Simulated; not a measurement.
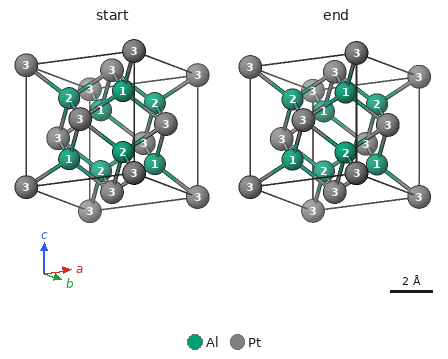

The structure of crystalline Al$_{2}$Pt (a generated structure, set up in Fm-3m) before (left) and after (right) a relaxation, at one scale.

The picture is a ball-and-stick view of the conventional cell (4 times the calculation's cell), seen from a free direction. Lengths and directions refer to the drawn axes.

Case: In → Al on all its sites, cell and atoms relaxed.

Theory: DFT PBE, scalar-relativistic, plane waves, PAW.

Input file:
```yaml
crystal:
  lattice:
    - [0.0, 3.0166443287, 3.0166443287]
    - [3.0166443287, 0.0, 3.0166443287]
    - [3.0166443287, 3.0166443287, 0.0]
  atoms:
    - { symbol: Al, position: [0.25, 0.25, 0.25] }
    - { symbol: Al, position: [0.75, 0.75, 0.75] }
    - { symbol: Pt, position: [0.0, 0.0, 0.0] }
basis:
  ecutwfc: 420
kpoints:
  mp_grid: { grid: [12, 12, 12] }
hamiltonian:
  xc: pbe
scf:
  occupations: { method: gaussian, width: 0.1 }
output:
  forces: true
  stress: true
  eigenvalues: true
relax:
  adjacent_minimum: "off"
  f_tol: 0.01
  max_steps: 60
  cell: { stress_tol: 0.1 }
```

### Summarise the run.

The atoms keep their places relative to the cell (all moves are under 0.005 Å). The volume changes by −4.3 %, with a = b = c 6.033 → 5.946 Å (−1.4 %). Some distances before and after: Al1–Pt3 2.612 → 2.575 Å. The space group stays Fm-3m (No. 225). Over 3 accepted moves (4 points after the start) the energy falls by 13.0 meV per atom. All forces vanish by symmetry, so only the cell relaxes. The pressure goes from −5.12 to −0.01 GPa. At 1 point the geometry stayed and the basis and grid were re-selected for the new cell (energy shift of 0.2 meV per atom at most each time). The run took about 14 core-seconds on a shared host.
